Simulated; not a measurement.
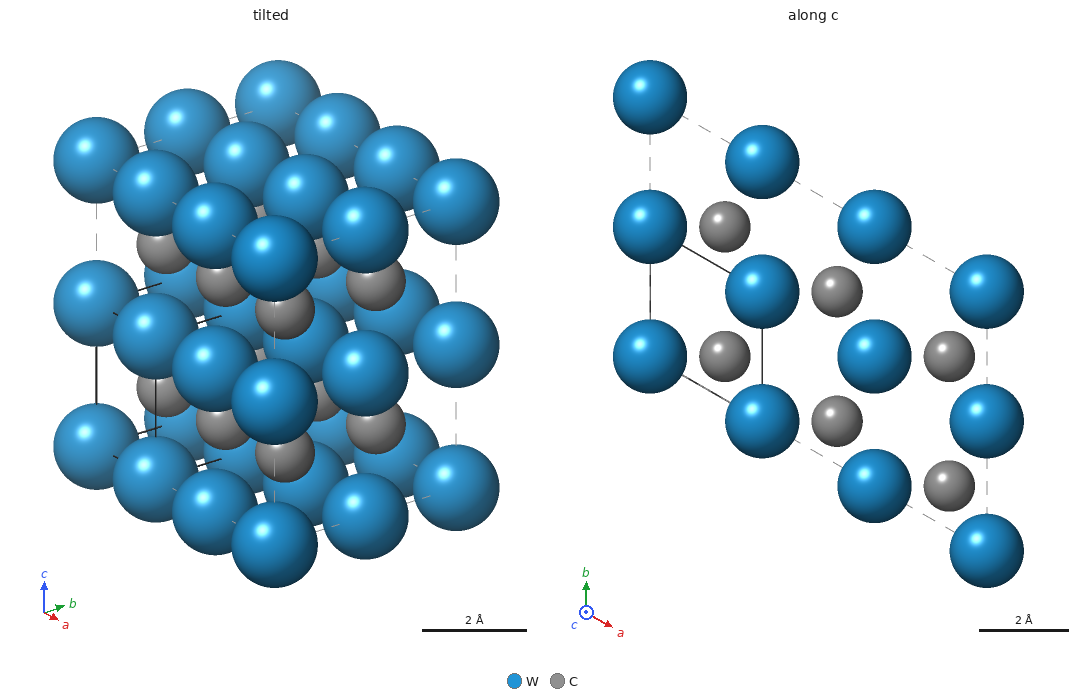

Structure drawing (spheres-only), viewed slightly off an axis and along the c axis. The conventional unit cell (solid box) is repeated to 3×2×2 cells. Cell: a = 2.917 Å, b = 2.917 Å, c = 2.839 Å, α = 90.00°, β = 90.00°, γ = 120.00°.

- The formula is WC.
- The atoms follow space group P-6m2 (No. 187); the Bravais lattice is primitive hexagonal.
- The prototype is tungsten carbide (WC) type.
- Cell content 1 W, 1 C; Z = 1.
- W is coordinated by eight W and six C (about 2.8 to 2.9 Å to W, 2.2 Å to C). The C atoms are each bonded to six W in a trigonal prismatic arrangement at about 2.2 Å.

The cell started as a structure listed in the Materials Project. Earlier steps of the study may have refined or changed the cell and positions. A calculation with the program used it as input.

Run time: the r2SCAN single point behind this (2 atoms in its input) took 1.5 s on one thread of Intel Xeon 6975P-C (Granite Rapids), with a peak memory of 0.39 GiB. The host was shared, so the time is rough. The program was a development build.
